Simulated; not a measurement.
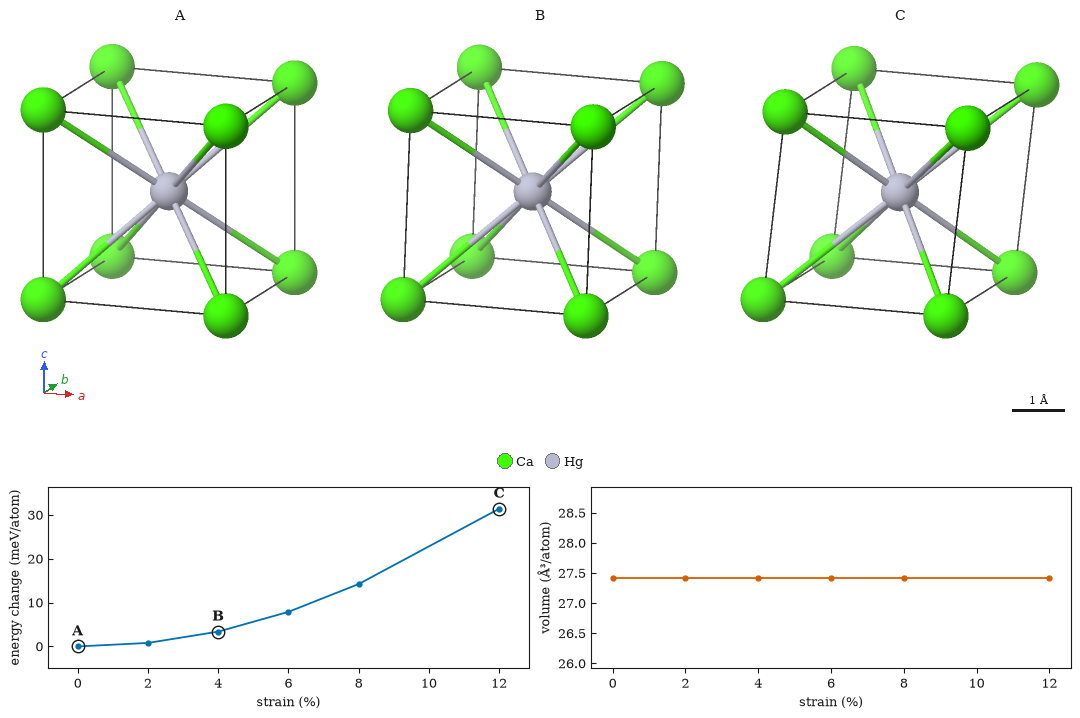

Members of a series of calculations on solid CaHg (set up in Pm-3m), marked on the first curve. The picture is a ball-and-stick view of the cell of the calculation, seen slightly off an axis.

Method: DFT PBE, scalar-relativistic, plane waves, PAW. Set-up: plane-wave cutoff 420 eV; k-point mesh 12 × 12 × 12; occupations gaussian; smearing width 0.1 eV; no spin polarisation.

> Which kind of strain is it, and how does the structure respond?

Shear of c along a, cell held, atoms relaxed. A (strain 0.0 %): energy change 0.0 meV/atom, volume 27.43 Å³ per atom. B (strain 4.0 %): energy change 3.4 meV/atom, volume 27.43 Å³ per atom. C (strain 12.0 %): energy change 31.4 meV/atom, volume 27.43 Å³ per atom. The rest compares A with C. The drawn cell changes at constant volume: a = b unchanged at 3.800 Å, c 3.800 → 3.827 Å (+0.7 %), β 90.0° → 83.2°. Among the bonded contacts that change: Ca–Hg 3.290 → 3.164 to 3.427 Å.

Run times: 6 of the runs behind this (PBE single point; inputs of 2 atoms) needed 4.4 to 31 s of wall time each (median 24 s), on one thread (processor not recorded). The program was a development build.
